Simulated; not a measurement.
# SiO2: random displacements

This session takes SiO2 and sets out to compute energies and forces of randomly disturbed cells.

Computed with an electronic-structure code (DFT PBE, scalar-relativistic, plane waves, PAW, unless a step's input says otherwise).

4 further runs of the same task are left out: 4 set aside as unsound or not needed. Runs told in other sessions of the task aren't counted.

### 1 The system as given

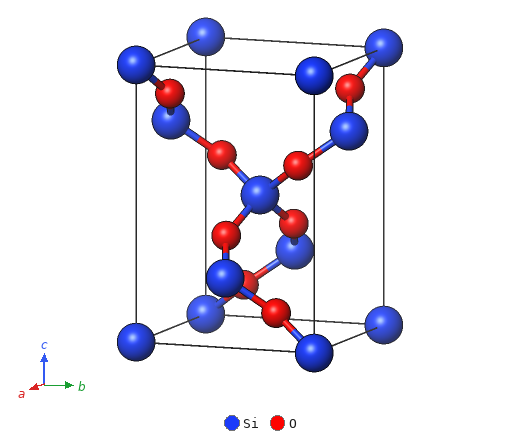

Start, viewed slightly off an axis; silicon blue, oxygen red. Atoms on the faces are drawn again on the opposite ones. The cell drawn here is the conventional one.

Structure file:

```
CELL_PARAMETERS angstrom
-2.51337 2.51337 3.68939
2.51337 -2.51337 3.68939
2.51337 2.51337 -3.68939
ATOMIC_POSITIONS crystal
Si 0.00000 0.00000 0.00000
Si 0.75000 0.25000 0.50000
O 0.96701 0.62500 0.84201
O 0.37500 0.21701 0.34201
O 0.78299 0.12500 0.15799
O 0.87500 0.03299 0.65799
```

This cell was relaxed beforehand with the same method: volume 15.54 Å³/atom, gap on the mesh 5.73 eV.

### 2 Zero of energy

The reference gives a free energy of -3548.2095 eV, pressure 0.01 GPa, largest force 0.000 eV/Å and gap on the mesh 5.73 eV. It was computed beforehand with the settings of the runs below.

### 3 The scan: random displacements

All atoms are moved at random with no net shift, in some cells together with a random strain.

### 4 rms move = 0.133 Å

Contents of input.yaml:

```yaml
crystal:
  lattice:
    - [-2.4153966797, 2.7212092078, 3.5959403631]
    - [2.4559800207, -2.774846687, 3.6601275787]
    - [2.3375435124, 2.6969935197, -3.632480487]
  atoms:
    - { symbol: Si, position: [0.0248207747, 0.009433255, 0.0358347229] }
    - { symbol: Si, position: [0.7565691063, 0.2254742083, 0.4897302287] }
    - { symbol: O, position: [0.9528968348, 0.6447206018, 0.8291486858] }
    - { symbol: O, position: [0.3669276158, 0.2160525026, 0.3423733585] }
    - { symbol: O, position: [0.7771692271, 0.0945087527, 0.153769596] }
    - { symbol: O, position: [0.8716164413, 0.0598106796, 0.6491434081] }
basis:
  ecutwfc: 420
kpoints:
  mp_grid: { grid: [6, 6, 6] }
hamiltonian:
  xc: pbe
scf:
  occupations: { method: gaussian, width: 0.05 }
output:
  forces: true
  stress: true
  eigenvalues: true
  write_density: true
  write_potential: true
  elf: true
  volumetric_format: npy
```

Launch:

```console
$ dft run input.yaml --threads 2 --pin off --max-ram 5120MiB --backend cpu --events-out ev --progress --plain --runs-dir out
```

The program printed:

```text
Warning: RAYON_NUM_THREADS=2 ignored (pool sized by the plan → 2); use --threads N
Engine: dft, aarch64-unknown-linux-gnu
Pseudopotentials: kind: paw
Pseudopotential: Si, paw, valence charge 4, recommended cutoff 420 eV (normal), Si.paw
Pseudopotential: O, paw, valence charge 6, recommended cutoff 420 eV (normal), O.paw
Functional definition: PBE
  parameter kappa = 0.804
  parameter beta = 0.06672455060314922
  exchange = pbe_x(kappa = kappa, mu = beta*pi^2/3)
  correlation = pbe_c(beta = beta)
Crystal: 6 atoms, lattice volume = 94.199 Å³
Basis set: ecut = 420 eV, 1841 PW (Γ), exchange–correlation on 72×72×72 points (8 copies of the dense FFT grid, shifted against one another)
Bands: 22, of which v1, the nominal top of the filled ones, is band 16 counted from 1 (15 counted from 0)
Symmetry: 1 space group operations
Space group: P1 (ITA 1), of the structure as read, at distance tolerance 4.6e-5 Å
k-points: 112 of 216 (time reversal used)
Non-local potential: Si, projectors of the file, l = 0: 2, l = 1: 2, l = 2: 2
Non-local potential: O, projectors of the file, l = 0: 2, l = 1: 2, l = 2: 1
PAW form: soft (Blöchl's): semilocal exchange-correlation on the pseudo side does not see the compensation charge
PAW one-centre angular grid: Si, 110 points (default); XC on 64 Gauss nodes
PAW one-centre angular grid: O, 110 points (default); XC on 64 Gauss nodes
Initial density: superposition of atomic densities (neutral atoms: chi_scale 0, normalization atom), corrected by the library's trained network
Initial wavefunctions: pseudopotential atomic-orbital guess
Functional: x = pbe(κ = 0.804, μ = 0.2195149727645171), c = pbe(β = 0.06672455060314922)
SCF iter   1: F=—  HF=-3545.808009 eV  |F-HF|=—  |Δ(HF+E_count)|=         —  Δρ=1.86e-3  dr2=1.72e-3  ethr=1.77e-3  ⟨swp⟩=7.0  Hψ=15326  notcnv=0  defer=12
preconditioner: auto → none  [insulator: Δε(μ)=5.348 eV  Ē_g=16.314 eV  σ=0.050 eV  W_gap=1.00  n_scr=14 (ndim 8)  ℏωp=21.6 eV  f_vac=0.274  D(μ)=0.00/eV (n_scr^D=0)  ε∞_Penn≈2.8]
SCF iter   2: F=—  HF=-3545.810332 eV  |F-HF|=—  |Δ(HF+E_count)|=   2.32e-3  Δρ=1.10e-3  dr2=5.87e-4  ethr=5.36e-6  ⟨swp⟩=2.4  Hψ=5834  notcnv=0  defer=112
SCF iter   3: F=—  HF=-3545.810645 eV  |F-HF|=—  |Δ(HF+E_count)|=   3.13e-4  Δρ=5.08e-4  dr2=1.17e-4  ethr=1.83e-6  ⟨swp⟩=2.0  Hψ=3764  notcnv=0  defer=112
SCF iter   4: F=—  HF=-3545.810822 eV  |F-HF|=—  |Δ(HF+E_count)|=   1.77e-4  Δρ=1.88e-4  dr2=1.47e-5  ethr=3.65e-7  ⟨swp⟩=2.5  Hψ=3745  notcnv=0  defer=112
SCF iter   5: F=—  HF=-3545.810797 eV  |F-HF|=—  |Δ(HF+E_count)|=   2.53e-5  Δρ=5.67e-5  dr2=1.46e-6  ethr=4.59e-8  ⟨swp⟩=2.0  Hψ=3888  notcnv=0  defer=112
SCF iter   6: F=—  HF=-3545.810799 eV  |F-HF|=—  |Δ(HF+E_count)|=   1.77e-6  Δρ=2.10e-5  dr2=1.54e-7  ethr=4.57e-9  ⟨swp⟩=2.0  Hψ=3524  notcnv=0  defer=112
SCF iter   7: F=-3545.810799 eV  HF=-3545.810799 eV  |F-HF|=3.17e-9  |Δ(HF+E_count)|=   1.74e-7  Δρ=4.68e-6  dr2=1.51e-8  ethr=3.13e-10  ⟨swp⟩=14.6  Hψ=18660  notcnv=0
SCF 1 converged in 7 iterations: F = -3545.810799 eV  dr2 = 1.51e-8
SCF converged after 7 iterations
Free energy (F): -3545.810799 eV
Harris-Foulkes:  -3545.810799 eV  (|F-HF|=3.17e-9)
Internal energy: -3545.810799 eV  (E = F + TS)
E sigma→0 (E₀):  -3545.810799 eV
Fermi energy:    3.167310 eV
--- Per-component energies (eV) ---
  E_band       = -200.954061
  E_kinetic    = 809.072238
  E_local      = -2462.398767  (includes V_loc(G=0)·N_el)
  E_nonlocal   = 243.770552
  E_hartree    = 918.976581
  E_xc         = -409.220994
  E_vxc        = -474.893947  (∫ρ·V_xc dr)
  E_paw        = -1663.690029  (= ΣΔE_a)
  E_vpaw       = -154.470444  (= ΣTr[D̂ρ^β])
  E_aug_tail   = 0.010347  (compensation charges beyond the density's cutoff)
  E_ewald      = -982.330727
  E_smearing   = -0.000000  (= −TS)
  E_closure    = 0.000000  (closes the sum)
  Σ components = -3545.810799   (vs F -3545.810799, Δ=0.00e0)
--- Forces (eV/Å), atoms counted from 1 ---
  atom   1  Si     0.77398138    -5.12478442     2.47068616
  atom   2  Si     7.63578442    -4.65597247     0.31842978
  atom   3  O     -5.67219610     0.61906708    -3.27387136
  atom   4  O      0.47480980     3.72067673     2.84792589
  atom   5  O     -2.68911389    -2.44817550     2.90932475
  atom   6  O     -0.52323613     7.88911753    -5.27248462
  max |Σ_I F_I| component: 7.11e-5 eV/Å
--- Stress (GPa, compression-positive) ---
       21.122955      -0.683870       0.880749
       -0.683874       4.614093      -5.880144
        0.880765      -5.880139      12.719505
  P = ⅓ Tr σ = 12.8189 GPa (128.189 kbar)
--- Band table (eV; the first three rows and the last of 112) ---
  k-point 0: bands = ["-19.0448", "-17.1394", "-16.6243", "-16.4393", "-8.6316", "-5.2128", "-4.8988", "-4.5832", "-2.1994", "-1.9610", "-1.3549", "-1.0501", "-0.9838", "-0.1470", "0.3602", "0.4778", "5.8404", "9.0790", "10.3952", "10.6454", "10.9459", "12.1622"]
  k-point 1: bands = ["-18.9532", "-17.2022", "-16.7456", "-16.4283", "-8.3602", "-5.2780", "-4.8628", "-4.4716", "-2.2890", "-1.9515", "-1.5287", "-1.1349", "-1.0422", "-0.1654", "0.1640", "0.4538", "6.3661", "9.2318", "10.2517", "10.5668", "11.3353", "11.7125"]
  k-point 2: bands = ["-18.7178", "-17.4391", "-16.8952", "-16.4329", "-7.6705", "-5.7195", "-4.6126", "-4.2062", "-2.5631", "-2.0186", "-1.7849", "-1.3629", "-0.9472", "-0.2500", "-0.1439", "0.2871", "7.6024", "9.5472", "9.9773", "10.8724", "11.1481", "11.5036"]
  k-point 111: bands = ["-18.6314", "-17.5020", "-16.9120", "-16.5119", "-7.1088", "-5.8780", "-4.7939", "-3.9041", "-2.6248", "-2.4416", "-1.6454", "-1.4790", "-0.9660", "-0.6556", "-0.0557", "0.0719", "8.3463", "9.5153", "10.4968", "10.7390", "10.9989", "11.4020"]
```

Wall time 14 s (2 threads of Arm Neoverse V2, shared host); peak memory 0.45 GiB.

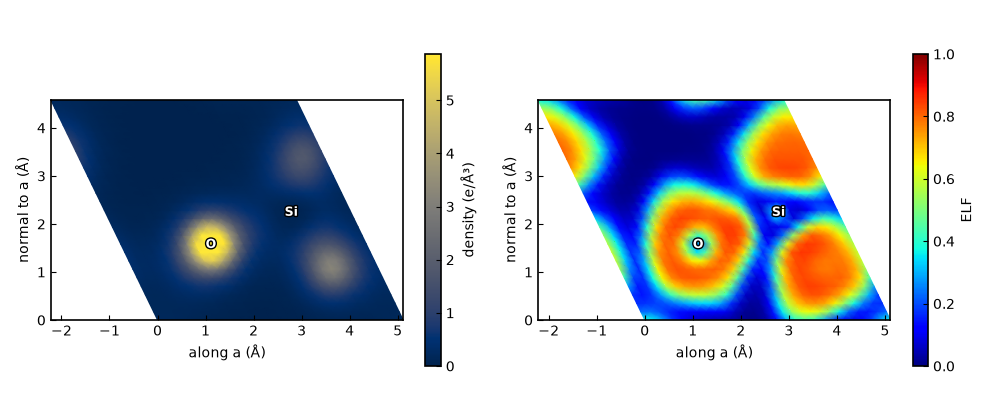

Density (left) and ELF (right) in a lattice plane of the grid's cell (edges 5.12 and 5.09 Å, at 0.216 of the third edge), which holds Si and O. Only atoms in the plane are labelled; the density scale stops at 5.87 e/Å³. Both are smooth fields of the valence electrons: close to the nuclei they are not physical.

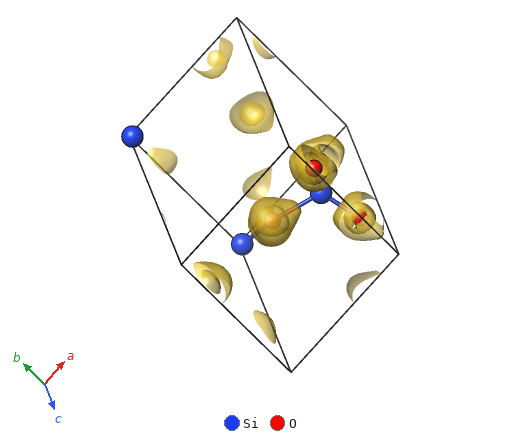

Surface of ELF = 0.80, drawn in one cell.

Maxima of ELF outside the ion cores: 0.86 in the shell around O, 0.6 Å from O; 0.86 beside O, off the lines to its neighbours, 0.6 Å from O; 0.86 on the O–Si line, 0.7 Å from O.

### 5 Changed: dispersion d3bj, chi_scale 0.0

Edit input.yaml of step 4 so:

```diff
@@ -18,11 +18,9 @@
   xc: pbe
+  dispersion: d3bj
 scf:
   occupations: { method: gaussian, width: 0.05 }
+  initial_density: { chi_scale: 0.0 }
 output:
   forces: true
+  eigenvalues: true
   stress: true
-  eigenvalues: true
-  write_density: true
-  write_potential: true
-  elf: true
-  volumetric_format: npy
```

Launch:

```console
$ dft run input.yaml --threads 2 --pin off --max-ram 5120MiB --backend cpu --events-out ev --progress --plain --runs-dir out
```

The program printed, cut to the lines that bear on the results:

```text
Warning: RAYON_NUM_THREADS=2 ignored (pool sized by the plan → 2); use --threads N
[...]
[... 4 set-up lines as earlier in the session ...]
[...]
Crystal: 6 atoms, lattice volume = 94.199 Å³
Basis set: ecut = 420 eV, 1841 PW (Γ), exchange–correlation on 72×72×72 points (8 copies of the dense FFT grid, shifted against one another)
Bands: 22, of which v1, the nominal top of the filled ones, is band 16 counted from 1 (15 counted from 0)
[... 2 set-up lines as earlier in the session ...]
k-points: 112 of 216 (time reversal used)
[...]
SCF iter   1: F=—  HF=-3553.768280 eV  |F-HF|=—  |Δ(HF+E_count)|=         —  Δρ=1.64e-1  dr2=2.28e1  ethr=3.10e-3  ⟨swp⟩=6.8  Hψ=14467  notcnv=0
[...]
SCF converged after 10 iterations
Free energy (F): -3546.464346 eV
[...]
E sigma→0 (E₀):  -3546.464346 eV
Fermi energy:    3.167303 eV
[...]
--- Forces (eV/Å), atoms counted from 1 ---
  atom   1  Si     0.77355696    -5.12146285     2.47282668
  atom   2  Si     7.63580651    -4.65395204     0.31510804
  atom   3  O     -5.67290240     0.62187567    -3.27329307
  atom   4  O      0.48080927     3.72001398     2.84816556
  atom   5  O     -2.68976137    -2.45355824     2.90879135
  atom   6  O     -0.52745274     7.88705449    -5.27151868
[...]
--- Stress (GPa, compression-positive) ---
       19.867155      -0.685332       0.870984
       -0.685337       3.426759      -5.886893
        0.870998      -5.886887      11.502061
  P = ⅓ Tr σ = 11.5987 GPa (115.987 kbar)
--- Band table (eV; the first three rows and the last of 112) ---
  k-point 0: bands = ["-19.0449", "-17.1395", "-16.6243", "-16.4393", "-8.6316", "-5.2128", "-4.8989", "-4.5832", "-2.1994", "-1.9610", "-1.3549", "-1.0502", "-0.9838", "-0.1471", "0.3602", "0.4778", "5.8403", "9.0790", "10.3951", "10.6454"]
[...]
```

It took 12 s on 2 threads of Arm Neoverse V2, shared host; peak memory 0.42 GiB.

| run | ending | energy change | pressure (GPa) | gap (eV) | force (eV/Å) | cycles | time |
| --- | --- | --- | --- | --- | --- | --- | --- |
| step 4 | converged | 0 | 12.8 | 5.35 | 9.50 | 7 | 14 s |
| variant | converged | -108.9 meV/atom (offset of the dispersion model) | 11.6 | 5.35 | 9.50 | 10 | 12 s |

Changing the dispersion term and start moves the energy by -108.9 meV/atom, and the pressure goes from 12.8 to 11.6 GPa. The dispersion term adds attraction between atoms and pulls the pressure down.

### 6 Point rms move = 0.234 Å

Contents of input.yaml:

```yaml
crystal:
  lattice:
    - [-2.5133692696, 2.5133692696, 3.6893906705]
    - [2.5133692696, -2.5133692696, 3.6893906705]
    - [2.5133692696, 2.5133692696, -3.6893906705]
  atoms:
    - { symbol: Si, position: [-0.0141229182, 0.0551536322, 0.0123035826] }
    - { symbol: Si, position: [0.7711450328, 0.2522044697, 0.5263920079] }
    - { symbol: O, position: [0.9691745161, 0.6128309302, 0.8417326588] }
    - { symbol: O, position: [0.386237927, 0.2178711137, 0.3469381621] }
    - { symbol: O, position: [0.8425474741, 0.1562877988, 0.2122897937] }
    - { symbol: O, position: [0.7950179681, -0.0443479445, 0.5603437948] }
basis:
  ecutwfc: 420
kpoints:
  mp_grid: { grid: [6, 6, 6] }
hamiltonian:
  xc: pbe
scf:
  occupations: { method: gaussian, width: 0.05 }
output:
  forces: true
  stress: true
  eigenvalues: true
```

Launch:

```console
$ dft run input.yaml --threads 2 --pin off --max-ram 5120MiB --backend cpu --events-out ev --progress --plain --runs-dir out
```

The program printed, cut to the lines that bear on the results:

```text
[...]
SCF converged after 7 iterations
Free energy (F): -3545.632213 eV
[...]
E sigma→0 (E₀):  -3545.632213 eV
Fermi energy:    3.130131 eV
[...]
--- Forces (eV/Å), atoms counted from 1 ---
  atom   1  Si   -10.69796084     3.57793265     4.09656455
  atom   2  Si    -0.27212195    -3.34865041     0.03994832
  atom   3  O      3.27936784     0.43760323     1.72779938
  atom   4  O     -0.49331920    -2.30064245     0.09865953
  atom   5  O      6.15352069    -1.89923769    -5.21478127
  atom   6  O      2.03045898     3.53297317    -0.74807554
[...]
--- Stress (GPa, compression-positive) ---
        8.635877      -3.370482     -12.293745
       -3.370465      -5.699883       0.881243
      -12.293740       0.881246       6.936035
  P = ⅓ Tr σ = 3.2907 GPa (32.907 kbar)
--- Band table (eV; the first three rows and the last of 112) ---
  k-point 0: bands = ["-18.8471", "-17.2335", "-16.2008", "-15.4903", "-8.4376", "-5.0107", "-4.4404", "-4.1191", "-2.2717", "-1.8815", "-1.5074", "-0.9368", "-0.3909", "0.1718", "0.6644", "1.0545", "5.1676", "8.9062", "10.2018", "10.4524", "11.0363"]
[...]
```

Run time: 9.7 s. Hardware: 2 threads of Arm Neoverse V2, shared host; peak memory 0.44 GiB.

### 7 Variant: mp_grid.shift [0.5, 0.5, 0.5], scf.algorithm density_mixing

Edit input.yaml of step 6 so:

```diff
@@ -15,3 +15,3 @@
 kpoints:
-  mp_grid: { grid: [6, 6, 6] }
+  mp_grid: { grid: [6, 6, 6], shift: [0.5, 0.5, 0.5] }
 hamiltonian:
@@ -20,5 +20,6 @@
   occupations: { method: gaussian, width: 0.05 }
+  algorithm: density_mixing
 output:
   forces: true
+  eigenvalues: true
   stress: true
-  eigenvalues: true
```

Launch:

```console
$ dft run input.yaml --threads 2 --pin off --max-ram 5120MiB --backend cpu --events-out ev --progress --plain --runs-dir out
```

The program printed:

```text
Warning: RAYON_NUM_THREADS=2 ignored (pool sized by the plan → 2); use --threads N
[... 9 set-up lines as earlier in the session ...]
Crystal: 6 atoms, lattice volume = 93.224 Å³
Basis set: ecut = 420 eV, 1849 PW (Γ), exchange–correlation on 72×72×72 points (8 copies of the dense FFT grid, shifted against one another)
Bands: 22, of which v1, the nominal top of the filled ones, is band 16 counted from 1 (15 counted from 0)
[... 1 set-up line as earlier in the session ...]
Space group: P1 (ITA 1), of the structure as read, at distance tolerance 4.5e-5 Å
k-points: 108 of 216 (time reversal used)
[... 8 set-up lines as earlier in the session ...]
SCF iter   1: F=—  HF=-3545.629874 eV  |F-HF|=—  |Δ(HF+E_count)|=         —  Δρ=2.47e-3  dr2=3.08e-3  ethr=1.77e-3  ⟨swp⟩=7.0  Hψ=14945  notcnv=0  defer=51
preconditioner: auto → none  [insulator: Δε(μ)=4.221 eV  Ē_g=15.618 eV  σ=0.050 eV  W_gap=1.00  n_scr=14 (ndim 8)  ℏωp=21.8 eV  f_vac=0.246  D(μ)=0.00/eV (n_scr^D=0)  ε∞_Penn≈2.9]
SCF iter   2: F=—  HF=-3545.631780 eV  |F-HF|=—  |Δ(HF+E_count)|=   1.91e-3  Δρ=1.44e-3  dr2=1.07e-3  ethr=9.61e-6  ⟨swp⟩=2.1  Hψ=5210  notcnv=0  defer=149
SCF iter   3: F=—  HF=-3545.631954 eV  |F-HF|=—  |Δ(HF+E_count)|=   1.73e-4  Δρ=6.66e-4  dr2=1.72e-4  ethr=3.34e-6  ⟨swp⟩=2.0  Hψ=3658  notcnv=0  defer=53
automatic band count: iteration 3 solves 21 bands in place of 22: the levels show a gap, and the empty bands left out lie too high to hold charge; the band table lists the bands solved (type scf.n_extra_bands for more)
SCF iter   4: F=—  HF=-3545.632177 eV  |F-HF|=—  |Δ(HF+E_count)|=   2.23e-4  Δρ=2.77e-4  dr2=3.07e-5  ethr=5.37e-7  ⟨swp⟩=2.2  Hψ=3368  notcnv=0  defer=53
SCF iter   5: F=—  HF=-3545.632200 eV  |F-HF|=—  |Δ(HF+E_count)|=   2.25e-5  Δρ=7.89e-5  dr2=2.61e-6  ethr=9.59e-8  ⟨swp⟩=2.0  Hψ=3487  notcnv=0  defer=53
SCF iter   6: F=—  HF=-3545.632203 eV  |F-HF|=—  |Δ(HF+E_count)|=   3.80e-6  Δρ=2.63e-5  dr2=2.41e-7  ethr=8.15e-9  ⟨swp⟩=2.1  Hψ=3467  notcnv=0  defer=53
SCF iter   7: F=-3545.632204 eV  HF=-3545.632204 eV  |F-HF|=8.27e-10  |Δ(HF+E_count)|=   4.16e-7  Δρ=7.77e-6  dr2=3.93e-8  ethr=3.13e-10  ⟨swp⟩=9.2  Hψ=11395  notcnv=0
SCF 1 converged in 7 iterations: F = -3545.632204 eV  dr2 = 3.93e-8
SCF converged after 7 iterations
Free energy (F): -3545.632204 eV
Harris-Foulkes:  -3545.632204 eV  (|F-HF|=8.27e-10)
Internal energy: -3545.632204 eV  (E = F + TS)
E sigma→0 (E₀):  -3545.632204 eV
Fermi energy:    3.179908 eV
--- Per-component energies (eV) ---
  E_band       = -191.352069
  E_kinetic    = 800.771082
  E_local      = -2346.917071  (includes V_loc(G=0)·N_el)
  E_nonlocal   = 240.896006
  E_hartree    = 869.382152
  E_xc         = -407.369724
  E_vxc        = -472.568794  (∫ρ·V_xc dr)
  E_paw        = -1661.708314  (= ΣΔE_a)
  E_vpaw       = -152.311432  (= ΣTr[D̂ρ^β])
  E_aug_tail   = 0.010153  (compensation charges beyond the density's cutoff)
  E_ewald      = -1040.696487
  E_smearing   = -0.000000  (= −TS)
  E_closure    = 0.000000  (closes the sum)
  Σ components = -3545.632204   (vs F -3545.632204, Δ=0.00e0)
--- Forces (eV/Å), atoms counted from 1 ---
  atom   1  Si   -10.69794642     3.57792432     4.09654418
  atom   2  Si    -0.27214064    -3.34864573     0.03991556
  atom   3  O      3.27935939     0.43760729     1.72779278
  atom   4  O     -0.49333758    -2.30064386     0.09866980
  atom   5  O      6.15354307    -1.89926238    -5.21475319
  atom   6  O      2.03046875     3.53299971    -0.74805605
  max |Σ_I F_I| component: 1.13e-4 eV/Å
--- Stress (GPa, compression-positive) ---
        8.635748      -3.370406     -12.293506
       -3.370389      -5.699865       0.881151
      -12.293501       0.881154       6.935723
  P = ⅓ Tr σ = 3.2905 GPa (32.905 kbar)
--- Band table (eV; the first three rows and the last of 108) ---
  k-point 0: bands = ["-18.7851", "-17.2526", "-16.1967", "-15.6287", "-8.1934", "-4.9118", "-4.5677", "-4.0136", "-2.3781", "-1.7967", "-1.5998", "-1.0956", "-0.3693", "0.1491", "0.5681", "0.8712", "5.6801", "9.0156", "9.8224", "10.6064", "11.0038"]
  k-point 1: bands = ["-18.6273", "-17.3989", "-16.2239", "-15.7452", "-7.6765", "-5.1234", "-4.6699", "-3.7428", "-2.5071", "-1.9141", "-1.7182", "-1.2441", "-0.2443", "0.1244", "0.4500", "0.6409", "6.6025", "9.1690", "9.6132", "10.3595", "10.8868"]
  k-point 2: bands = ["-18.4758", "-17.5871", "-16.2590", "-15.7353", "-7.2226", "-5.6169", "-4.5595", "-3.6195", "-2.3961", "-2.0876", "-1.8034", "-1.3779", "-0.1833", "0.0689", "0.4555", "0.5787", "7.2852", "8.8988", "9.7270", "10.2848", "10.8815"]
  k-point 107: bands = ["-18.6544", "-17.3369", "-16.4069", "-15.5659", "-7.6804", "-5.4406", "-4.3093", "-3.8444", "-2.3940", "-2.1544", "-1.5510", "-0.9922", "-0.5236", "-0.1068", "0.4914", "0.8337", "6.2803", "9.0689", "9.5122", "10.1374", "11.2364"]
```

It took 9.4 s on 2 threads of Arm Neoverse V2, shared host; peak memory 0.43 GiB.

| run | ending | energy change | pressure (GPa) | gap (eV) | force (eV/Å) | cycles | time |
| --- | --- | --- | --- | --- | --- | --- | --- |
| step 6 | converged | 0 | 3.3 | 4.08 | 12.00 | 7 | 9.7 s |
| variant | converged | 0.0 meV/atom | 3.3 | 4.22 | 12.00 | 7 | 9.4 s |

Changing the k-point mesh and solver moves the energy by 0.0 meV/atom, and the gap on the mesh goes from 4.08 to 4.22 eV. The energy is not variational in the mesh, so the sign tells nothing. A gap read on a mesh depends on which points the mesh holds, and a coarse mesh shifts the density too.

[end of part 1 of 2]
